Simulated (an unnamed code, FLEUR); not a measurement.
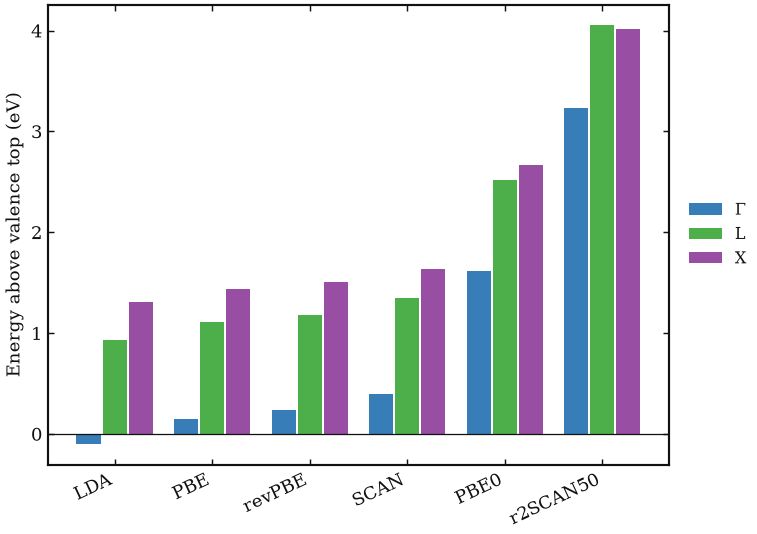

Lowest conduction level at each named k point, counted from the valence-band top at Γ, by several methods on one cell of zincblende InAs, space group F-43m, 2 atoms in the primitive cell, volume scaled by a factor 0.94; cubic a = 5.913 Å. All runs are without spin-orbit coupling and carry no moments. The cell is at 9 GPa in PBE. A negative value at Γ means that the s-like level, then filled, lies under the p-like triplet: the bands are inverted and there is no gap.

Which methods leave a gap at Γ?

PBE (0.15 eV), revPBE (0.24 eV), SCAN (0.40 eV), PBE0 (1.62 eV) and r2SCAN50 (3.23 eV); under LDA the bands are inverted and the gap is closed.

How do the methods rank at Γ?

From low to high: LDA −0.10, PBE 0.15, revPBE 0.24, SCAN 0.40, PBE0 1.62, r2SCAN50 3.23 eV. Too close to rank are PBE against revPBE (different bases, potentials and cutoffs).

```csv
method,program,Γ (eV),L (eV),X (eV)
LDA,unnamed-code LAPW,−0.10,0.93,1.31
PBE,unnamed-code LAPW,0.15,1.11,1.44
revPBE,unnamed code,0.24,1.18,1.51
SCAN,FLEUR,0.40,1.35,1.64
PBE0,unnamed code,1.62,2.52,2.67
r2SCAN50,unnamed code,3.23,4.05,4.02
```

Settings. LDA: all-electron LAPW, 8×8×8 k mesh, Fermi-Dirac smearing of 0.05 eV (unnamed code). PBE: all-electron LAPW, 8×8×8 k mesh, Fermi-Dirac smearing of 0.05 eV (unnamed code). revPBE: revPBE with D3(BJ) dispersion, unnamed-code PAW, 8×8×8 k mesh, 420 eV cutoff, Fermi-Dirac smearing of 0.05 eV (unnamed code). SCAN: all-electron, 8×8×8 k mesh, Fermi-Dirac smearing of 0.05 eV (FLEUR MaX-R8.1 (later development tree)). PBE0: unnamed-code PAW, 4×4×4 k mesh, 420 eV cutoff, Fermi-Dirac smearing of 0.05 eV (unnamed code). r2SCAN50: unnamed-code PAW, 4×4×4 k mesh, 500 eV cutoff, Fermi-Dirac smearing of 0.05 eV (unnamed code).

These are six of the 21 methods that were run on this cell. The runs come from different programs and meshes, which adds differences of its own. Spin-orbit coupling is left out, which matters for In and As. LDA, GGA and most meta-GGA functionals understate gaps. revPBE, PBE0 and r2SCAN50: the PAW data sets were made with another functional. PBE0 and r2SCAN50: the k mesh is coarse, so the values aren't converged, least of all with exact exchange. SCAN: the meta-GGA is that of a development version, with a GGA for the radial functions and cores and without core tails. Measured InAs has a positive gap at its own volume; LDA close it.

Wall time of the runs with 2 atoms in the input: PBE0 single point in the unnamed code, 7.5 s on 2 threads; revPBE+D3(BJ) single point in the unnamed code, 7.8 s on one thread; r2SCAN50 single point in the unnamed code, 15 s on 2 threads; PBE single point in the unnamed code, 23 s on one thread; LDA single point in the unnamed code, 35 s on one thread. They ran on various AMD EPYC, Arm Neoverse and Intel Xeon processors. The times give a sense of scale, and aren't a controlled comparison. The hosts were shared with other jobs. The unnamed code was a development build.
